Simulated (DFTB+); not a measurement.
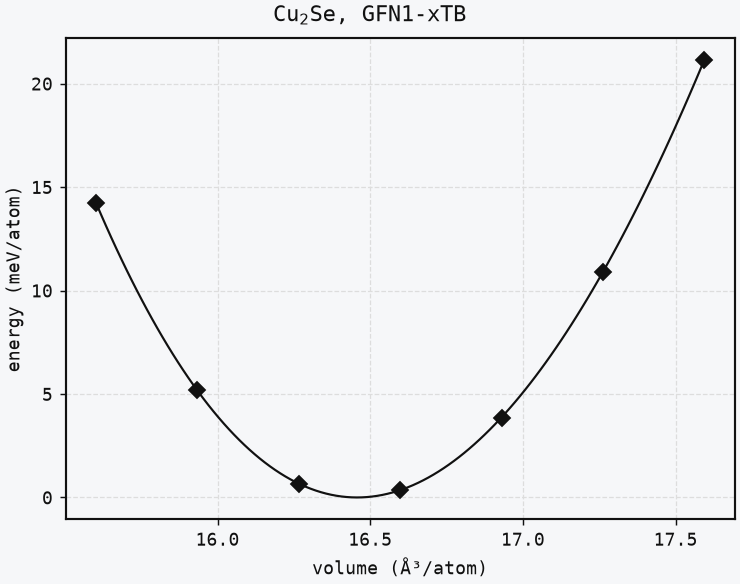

Method: tight-binding or semiempirical theory, no spin polarisation; energies at scaled volumes of the given cell, shape and fractions fixed, counted from the fit's minimum, third-order Birch-Murnaghan fit (DFTB+ 25.1). Level: GFN1-xTB.

```
         setting                                   value
          k mesh                                   3×3×3
     occupations                             Fermi–Dirac
  smearing width                                 0.05 eV
      potentials  the method's own minimal valence basis
program settings  supercell 2,2,2, atoms in supercell 24
```

Cell as given: a = 4.130 Å, b = 4.130 Å, c = 4.130 Å, α = 60.00°, β = 60.00°, γ = 60.00°; 3 atoms.

Caption: Energy against volume for Cu₂Se, space group F-43m (No. 216).

A third-order Birch–Murnaghan fit gives V0 = 16.46 Å³/atom, B0 = 95.1 GPa and B′ = 3.4. The energy is 14.24 meV/atom at volume 15.60 Å³/atom and 21.12 meV/atom at 17.59 Å³/atom; the lowest computed point is at volume 16.60 Å³/atom (0.35 meV/atom).

Keep in mind: older periodic electrostatics.

Run times: 8 timed runs behind this took 7.4 to 56 s of wall time each (median 7.9 s), on one thread of Intel Xeon Platinum 8559C (Emerald Rapids). Launch command: `dftb+ > dftb.out`. The hosts were shared with other jobs, which can slow a run.
